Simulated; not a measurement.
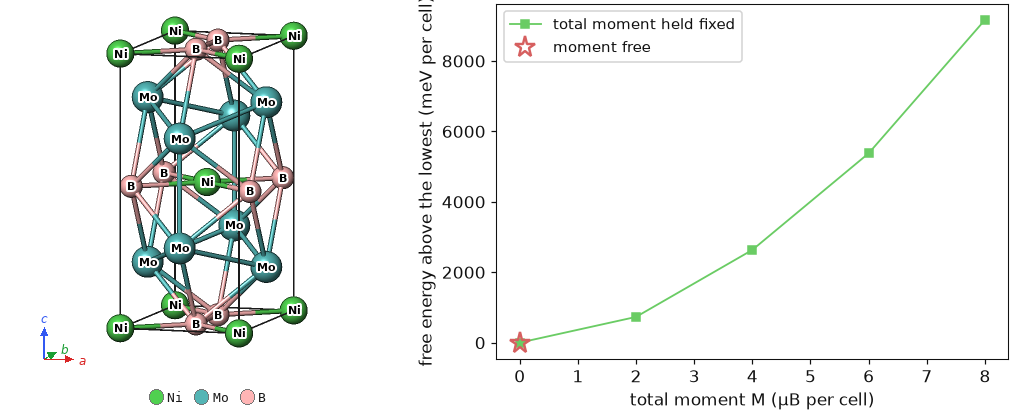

Beside the plot: the structure in its conventional cell.

Fixed-spin-moment scan.
- system: NiB₂Mo₂ (Immm, 5 atoms in the cell)
- method: DFT, PBE, PAW, plane waves, scalar-relativistic; cutoff 420 eV, 6×7×8 k-mesh, Gaussian smearing of 0.05 eV, collinear spins

Q: Which total moment is preferred in this cell?

A: Among the held moments the energy is lowest at M = 0 μB. The best free run ends at M = 0.0 μB, at or below every held value. Antiparallel orders weren't tried, and these are the states found from these starts; lower ones may exist.

Time and hardware: 7 timed runs behind this (inputs of 5 atoms) needed 11 to 48 s of wall time each (median 28 s), on 2 threads (processor not recorded). The program was a development build.
